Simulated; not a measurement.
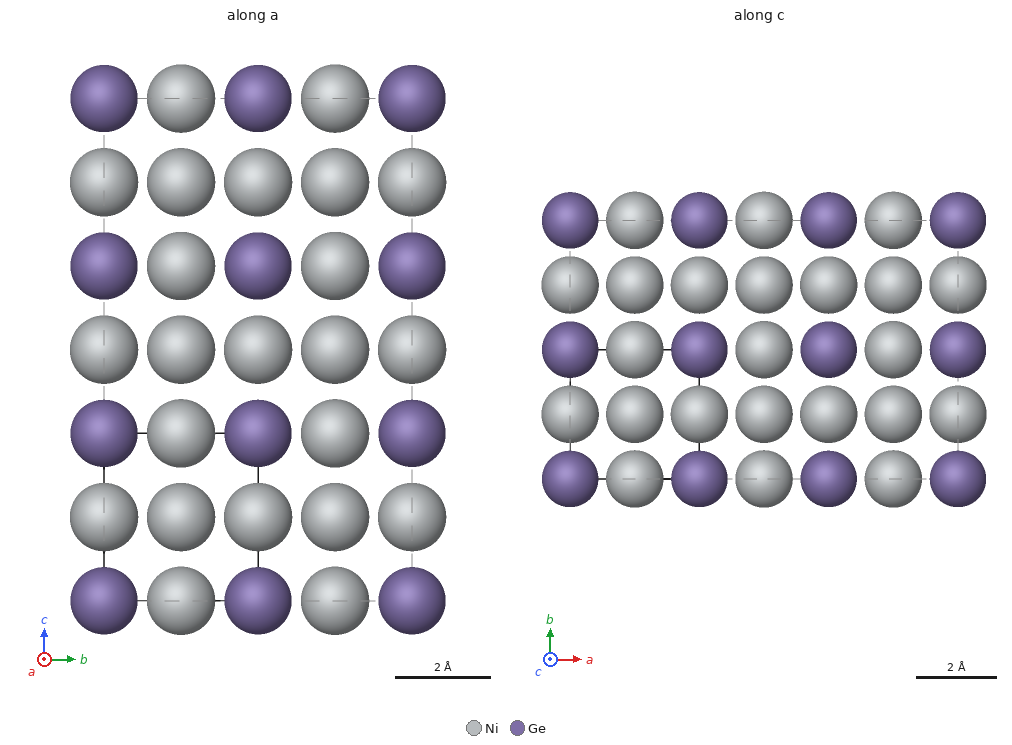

Spheres-only representation of a periodic structure, projected along the a axis and along the c axis. The conventional unit cell (solid box) is repeated to 3×2×3 cells.

Ni₃Ge, space group P4/mmm (No. 123), a = 3.25 Å, b = 3.25 Å, c = 3.53 Å, α = 90.00°, β = 90.00°, γ = 90.00°.

Electronic-structure method: DFT r2SCAN, scalar-relativistic, plane waves, PAW. Parameters: plane-wave cutoff 500 eV, k-points on a 14×14×14 grid, Gaussian smearing of 0.15 eV, no spin polarisation (a spin-restricted run, not always the ground state).

> Is the electronic structure metallic or gapped?

No gap: in this calculation bands cross the Fermi level.

> Give the pressure and its sign.

The computed pressure is 54.6 GPa (compressed: it would expand). The stress isn't hydrostatic: its largest component is 62.3 GPa in size.

The structure was taken from a structure listed in the Materials Project. The cell was then strained or its atoms displaced on purpose. It was run through an electronic-structure code as a DFT input.

At this level of theory the run's own cell isn't at rest (compressed, at 55 GPa), so its distances can differ from those at equilibrium, the more so the softer the solid.

Run time: the r2SCAN single point behind this (4 atoms in its input) needed 34 s of wall time on 2 threads of Arm Neoverse V1, with a peak memory of 0.71 GiB. Launch command: `dft run input.yaml --threads 2 --pin off --max-ram 5120MiB --backend cpu --events-out ev --progress --plain --runs-dir out`. The host was shared, so the time is rough. The program was a development build.
